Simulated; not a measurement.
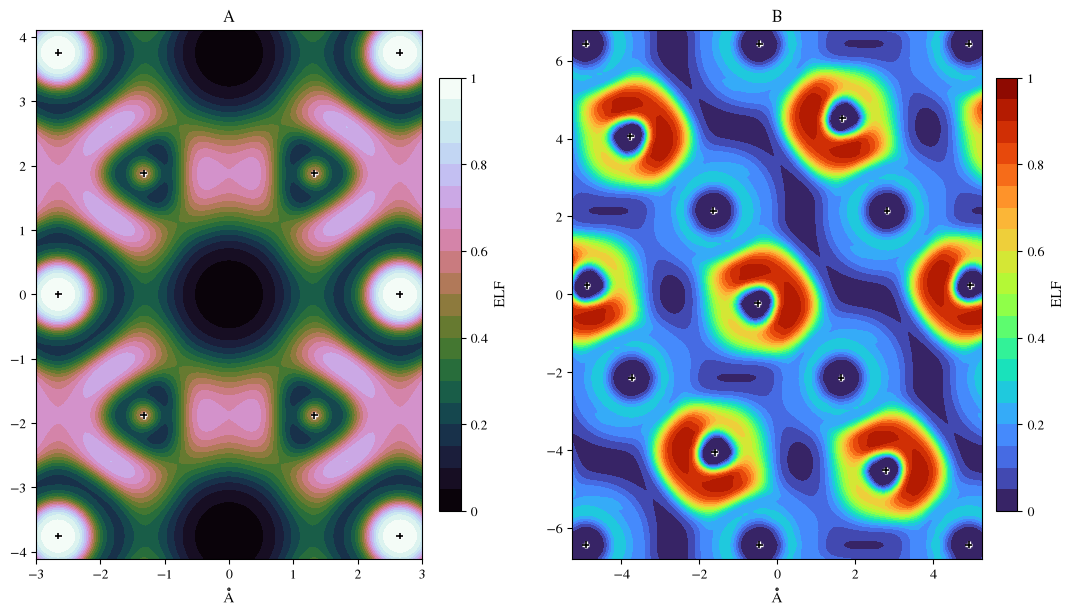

The ELF of 2 systems, each on a plane through atoms (crosses mark nuclei in the plane).

Theory: DFT PBEsol, scalar-relativistic, plane waves, PAW.

System 1: CoSi₂, the (011) plane of the conventional cell. Space group Fm-3m; computed without spin polarisation.

System 2: InP₃, the (110) plane of the conventional cell. Space group R-3m.

```
In P
1.0
     7.42997    0.00000    0.00000
    -3.71499    6.43455    0.00000
     0.00000    0.00000    9.83813
In P
6 18
Direct
  0.00000 0.00000 0.27328
  0.66667 0.33333 0.60661
  0.33333 0.66667 0.93995
  0.66667 0.33333 0.06005
  0.33333 0.66667 0.39339
  0.00000 0.00000 0.72672
  0.51784 0.48216 0.27687
  0.18451 0.81549 0.61020
  0.85117 0.14883 0.94354
  0.51784 0.03568 0.27687
  0.18451 0.36901 0.61020
  0.85117 0.70235 0.94354
  0.96432 0.48216 0.27687
  0.63099 0.81549 0.61020
  0.29765 0.14883 0.94354
  0.14883 0.85117 0.05646
  0.81549 0.18451 0.38980
  0.48216 0.51784 0.72313
  0.70235 0.85117 0.05646
  0.36901 0.18451 0.38980
  0.03568 0.51784 0.72313
  0.14883 0.29765 0.05646
  0.81549 0.63099 0.38980
  0.48216 0.96432 0.72313
```

Which map belongs to which system?

Panel A is system 1, CoSi₂: the plane holds Co and Si. Co–Si (2.30 Å): the ELF peaks at about 0.75 in the valence shell of Si, 0.9 Å from its nucleus, and is about 0.50 at the midpoint. Panel B is system 2, InP₃: the plane holds In and P. In–P (2.64 Å): the ELF peaks at about 0.90 in the valence shell of P, 0.8 Å from its nucleus, and is about 0.55 at the midpoint.

Wall time of the runs: PBEsol single point (8 atoms), 4.3 s on 2 threads of Intel Xeon 6975P-C (Granite Rapids); PBEsol cell relaxation (3 atoms), 44 s on one thread of AMD EPYC 7R43 (Zen 3). Launch command of the longer: `dft run input.yaml --threads 1 --pin off --max-ram 2560MiB --backend cpu --events-out ev --progress --plain --runs-dir out`. Each time covers all that its run computed. The hosts were shared, so the times are rough. The program was a development build.
